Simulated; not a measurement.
# Ti$_{4}$O$_{5}$: what the fields show

```
CELL_PARAMETERS angstrom
6.87116 0.00000 0.00000
0.00000 -6.87116 0.00000
0.00000 0.00000 -3.91694
ATOMIC_POSITIONS crystal
Ti 0.71536 0.89295 0.50000
Ti 0.21536 0.39295 0.00000
Ti 0.39295 0.78464 0.00000
Ti 0.89295 0.28464 0.50000
Ti 0.10705 0.71536 0.50000
Ti 0.60705 0.21536 0.00000
Ti 0.28464 0.10705 0.50000
Ti 0.78464 0.60705 0.00000
O 0.80756 0.59191 0.50000
O 0.30756 0.09191 0.00000
O 0.09191 0.69244 0.00000
O 0.59191 0.19244 0.50000
O 0.40809 0.80756 0.50000
O 0.90809 0.30756 0.00000
O 0.19244 0.40809 0.50000
O 0.69244 0.90809 0.00000
O 0.00000 0.00000 0.50000
O 0.50000 0.50000 0.00000
```

Space group I4/m; a structure from a database of computed crystals, not necessarily the ambient phase; changed on purpose from its base cell (strain +0.050 along x and y, -0.050 along z, atoms carried along); not relaxed (largest force 0.7 eV/Å); computed pressure about −6 GPa in this cell; computed without spin polarisation.

The calculation used DFT PBEsol, scalar-relativistic, plane waves, PAW.

In a PAW calculation such maps are meaningful between the atoms, not at the nuclei.

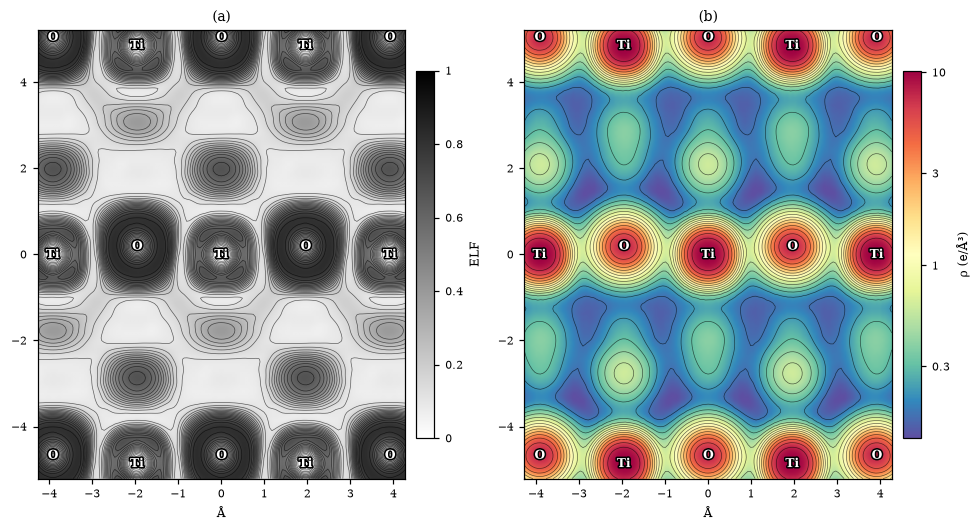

Figure 1. (a) ELF; (b) valence electron density on the (11̄0) plane of the conventional cell.

Describe what can be read from this map.

The plane passes through Ti and O nuclei. Atoms just off the plane (O, 0.9 Å away) can leave unmarked features too. Ti–O (1.97 Å): ρ is about 0.65 e/Å³ halfway; the ELF peaks at about 0.80 in the valence shell of O, 0.6 Å from its nucleus, and is about 0.15 at the midpoint (no localised pair shows between them). Between the atoms the lowest density in this plane is 0.13 e/Å³. The features right at Ti lie inside the PAW spheres, where the map follows smoothed inner orbitals and isn't to be read closely.

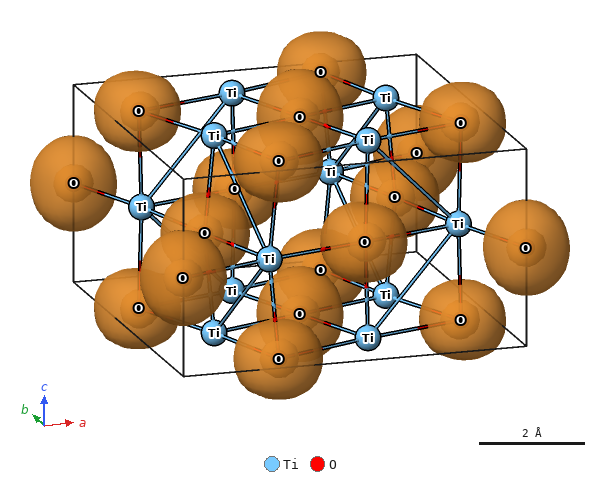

Figure 2. Isosurface of the electron localisation function at 0.7 (orange), seen slightly off an axis. Core shells and regions of very low density are left out. Sticks mark near contacts.

Identify the bonds, lone pairs and shells in this picture.

The ELF exceeds this value in ten regions wrapped around O (the valence shell of each), counted in one cell of 18 atoms. Regions shared between cells count once.


 Ti–Ti (2.81 Å): the ELF is about 0.20 at the midpoint: no localised pair shows between them.

Does the calculation give a band gap?

It has no gap at the Fermi level in this calculation; for some compounds with open d or f shells that is a failure of the functional, or of the magnetic order tried, and not a property.

Timing: the PBEsol single point behind this (9 atoms in its input) took 38 s of wall time on 2 threads of Arm Neoverse V2, with a peak memory of 0.91 GiB. Launch command: `dft run input.yaml --threads 2 --pin off --max-ram 5120MiB --backend cpu --events-out ev --progress --plain --runs-dir out`. The host was shared, and the program was a development build.
